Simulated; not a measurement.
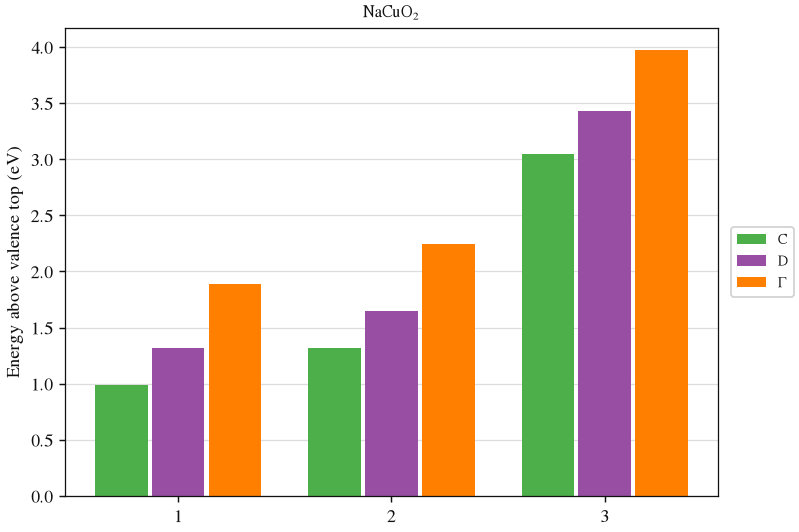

Lowest conduction level at each named k point, counted from the valence-band top at A, by several methods on one cell of NaCuO$_{2}$, space group C2/m (No. 12), 4 atoms in the primitive cell, relaxed with r2SCAN; a = 3.47 Å, b = 3.47 Å, c = 6.08 Å, α = 118.07°, β = 118.07°, γ = 46.26°. All runs are without spin-orbit coupling and carry no moments. The names follow the standardised cell of this lattice; in reduced coordinates of the cell that was run, C is (−0.312, 0.312, 0), D is (−0.721, −0.279, 0.5) and A is (0, 0, 0.5). The cell is at 6 GPa in PBE. The smallest gap lies off these points.

> Which column is which method? They are PBE, r2SCAN and HSE06.

1 is PBE; 2 is r2SCAN; 3 is HSE06.

```
method  program  C (eV)  D (eV)  Γ (eV)
   PBE  unnamed    0.99    1.32    1.89
r2SCAN  unnamed    1.32    1.65    2.24
 HSE06  unnamed    3.05    3.43    3.97
```

> Does HSE06 shift these levels rigidly from PBE?

The shifts are +2.06 eV at C, +2.11 eV at D and +2.08 eV at Γ, and at points that aren't plotted +2.10 eV (A): over the named points that both runs hold, a spread of 0.05 eV on a mean of 2.09 eV, so one shift describes them well.

Settings. PBE: built-in PAW set, 10×10×6 k mesh, 420 eV cutoff, Fermi-Dirac smearing of 0.02 eV. r2SCAN: built-in PAW set, 10×10×6 k mesh, 500 eV cutoff, fixed occupations. HSE06: built-in PAW set, 8×8×4 k mesh, 420 eV cutoff, fixed occupations.

These are three of the 7 methods that were run on this cell. The cell comes from a database of computed structures, and whether it is the stable form of this composition wasn't checked. LDA, GGA and most meta-GGA functionals understate gaps. r2SCAN and HSE06: the PAW data sets were made with another functional. HSE06: the k mesh is thin for exact exchange. Over all k points computed the smallest gap is 0.51 eV in PBE, 0.86 eV in r2SCAN and 2.52 eV in HSE06, from the valence top at A to the conduction bottom at (−0.138, 0.138, −0.5) in reduced coordinates. The names follow the standardised cell of this lattice; in reduced coordinates of the cell that was run, A is (0, 0, 0.5).

Wall-clock times with 4 atoms in the input: PBE single point, 3 s; r2SCAN single point, 7 s; HSE06 single point, 83 s. They ran on 4 threads of Arm Neoverse V2. Launch command: `dft run input.yaml --threads 4 --pin off --max-ram 4608MiB --backend cpu --events-out ev --progress --plain --runs-dir out`. The times give a sense of scale, and aren't a controlled comparison. The hosts were shared with other jobs. The program was a development build.
